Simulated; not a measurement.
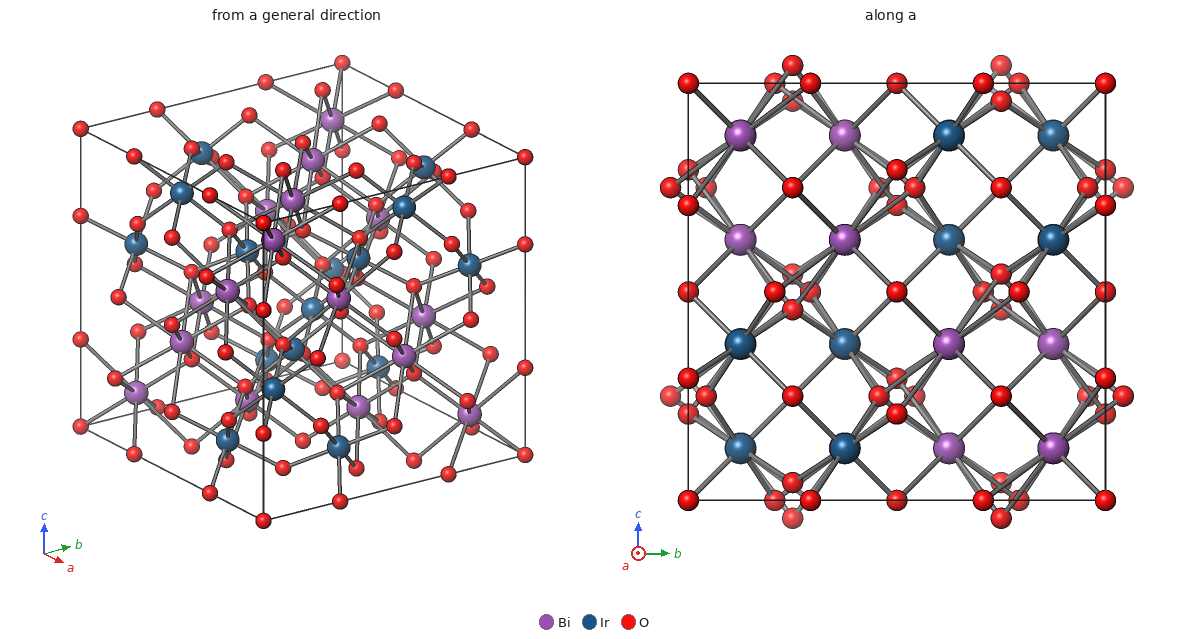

We look at a ball-and-stick model of the crystal from a general direction and along the a axis. The wireframe shows the conventional unit cell. Some atoms of the next cells are drawn as well.

Cell: a = 10.34 Å, b = 10.34 Å, c = 10.34 Å, α = 90.00°, β = 90.00°, γ = 90.00°.

The composition is Bi₂Ir₂O₇.

Identify the Bravais lattice.

Face-centred cubic.

What lies around Bi?

Eight O in a distorted cubic arrangement at about 2.2 to 2.5 Å.

What kind of network do the bonds form?

The bonds build a three-dimensional framework.

Origin of the cell: a structure listed in the Materials Project. Earlier steps of the study may have refined or changed the cell and positions. The program was used for an electronic-structure calculation on it.

At this level of theory the cell isn't at rest (compressed, at 4 GPa), so its distances can differ from those at equilibrium, the more so the softer the solid.

Timing: the PBE single point behind this (22 atoms in its input) took 31 s of wall time on one thread of Arm Neoverse V1, with a peak memory of 0.68 GiB. The host was shared, and the program was a development build.
